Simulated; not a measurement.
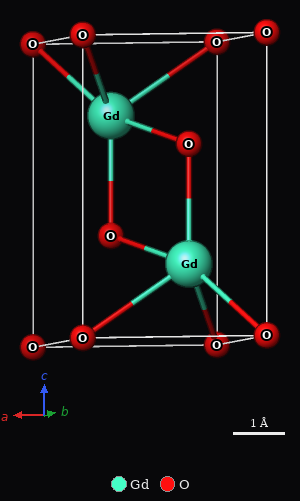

Lattice vibrations of a crystal of Gd2O3, space group P-3m1 (No. 164), at the zone centre. The picture is a ball-and-stick view of the cell of the calculation, seen from a free direction.

Level of theory: DFT PBE, scalar-relativistic, plane waves, PAW.

The input:
```yaml
crystal:
  lattice:
    - [3.7409833788, 0.0, 0.0]
    - [-1.8704916894, 3.2397866412, 0.0]
    - [0.0, 0.0, 5.9631788282]
  atoms:
    - { symbol: Gd, position: [0.6666666667, 0.3333333333, 0.7510944219], spin: 7.45 }
    - { symbol: Gd, position: [0.3333333333, 0.6666666667, 0.2489055781], spin: 7.45 }
    - { symbol: O, position: [0.0, 0.0, 0.0] }
    - { symbol: O, position: [0.6666666667, 0.3333333333, 0.3547355683] }
    - { symbol: O, position: [0.3333333333, 0.6666666667, 0.6452644317] }
basis:
  ecutwfc: 420
kpoints:
  mp_grid: { grid: [6, 6, 4] }
hamiltonian:
  xc: pbe
scf:
  occupations: { method: gaussian, width: 0.02 }
output:
  eigenvalues: true
  populations: true
magnetization:
  spin_polarized: true
phonons:
  method: dfpt
  dielectric: true
  rigid_motions: translations
  eigenvectors: true
  qmesh: [2, 2, 1]
  temperatures: { t_max: 1000, t_step: 100 }
  qpath:
    path:
      - [[0.0, 0.0, 0.0], [0.5, 0.0, 0.0], [0.33333333, 0.33333333, 0.0], [0.0, 0.0, 0.0], [0.0, 0.0, 0.5], [0.5, 0.0, 0.5], [0.33333333, 0.33333333, 0.5], [0.0, 0.0, 0.5]]
      - [[0.5, 0.0, 0.5], [0.5, 0.0, 0.0]]
      - [[0.33333333, 0.33333333, 0.5], [0.33333333, 0.33333333, 0.0]]
    npoints: 8
```

Launched with:
```bash
dft run input.yaml --threads 1 --pin off --max-ram 2560MiB --backend cpu --events-out ev --progress --plain --runs-dir out
```

Frequencies are those without the non-analytic (LO–TO) term.

Question: List the optical modes.

Answer: The calculation's cell holds 5 atoms, so there are 12 optical modes, in 8 levels. The optical modes span 2E_g + 2A₁g + 2E_u + 2A₂u. No level is unstable.

```tsv
level	symmetry	frequency (cm⁻¹)	activity
1	E_g	98	Raman-active
2	A₁g	178	Raman-active
3	E_u	183	infrared-active
4	A₂u	202	infrared-active
5	E_u	406	infrared-active
6	A₁g	430	Raman-active
7	E_g	450	Raman-active
8	A₂u	452	infrared-active
```

The modes drawn as arrows (one member of each degenerate set), 6 of the levels:

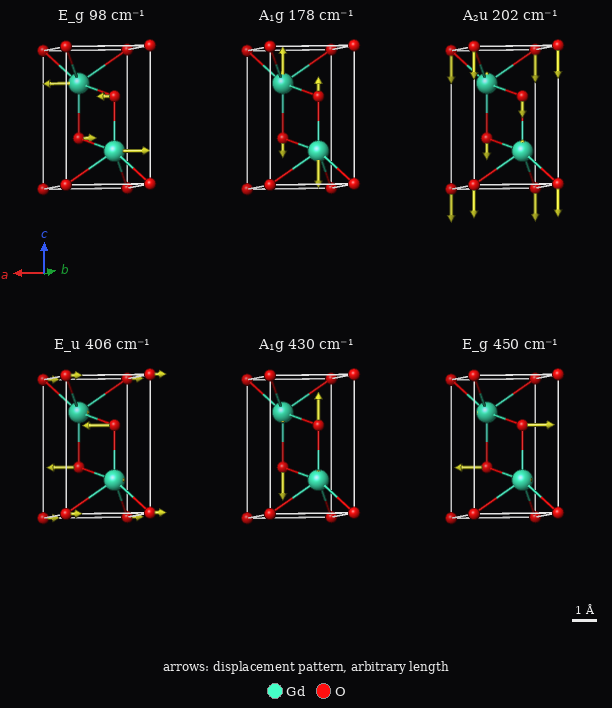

The PBE phonon run behind this took 6.1 min of wall time on one thread of AMD EPYC 9R45 (Zen 5), with a peak memory of 1.7 GiB. The host was shared, so the time is rough. The program was a development build.
